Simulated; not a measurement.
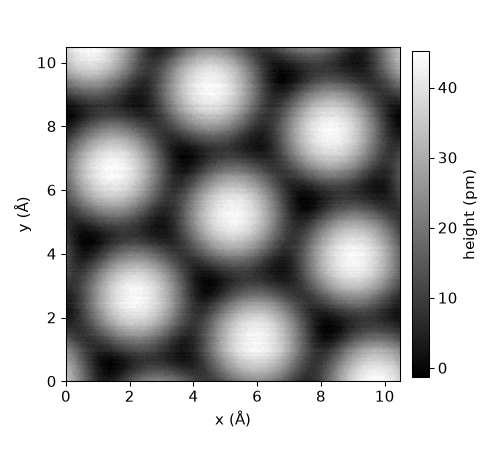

Simulated STM image (constant-current image at a set point of 5.3 × 10⁻⁵ e/Å³, sample bias −2.80 V). Noise was added.

Tersoff–Hamann simulation (s-wave tip); biases are sample biases. Zero bias is put in the middle of the gap by convention. Bias windows are sharp sums over the levels of the k mesh.

Give the periodicity of the image.

The pattern repeats on a hexagonal lattice with shortest vectors of 4.0 Å at 60° (or 120°), a cell of 14.1 Å².

The surface:

Monolayer InSe. The brightest spots lie over the top Se atoms; the darkest points are over the In atoms 1.3 Å below the top plane.

Computed with DFT PBE+D3(BJ), scalar-relativistic, plane waves, PAW. Cutoff 420 eV, 24 × 24 k-points, Gaussian smearing 0.05 eV, dipole correction. No spin polarisation. Spin–orbit coupling is left out; with In it can shift levels and gaps.

Cost: 3 timed runs behind this (inputs of 4 atoms) took 11 to 51 s of wall time each, on one thread of Intel Xeon 6975P-C (Granite Rapids). For example: PBE+D3(BJ) relaxation, 11 s. The hosts were shared with other jobs. The program was a development build.
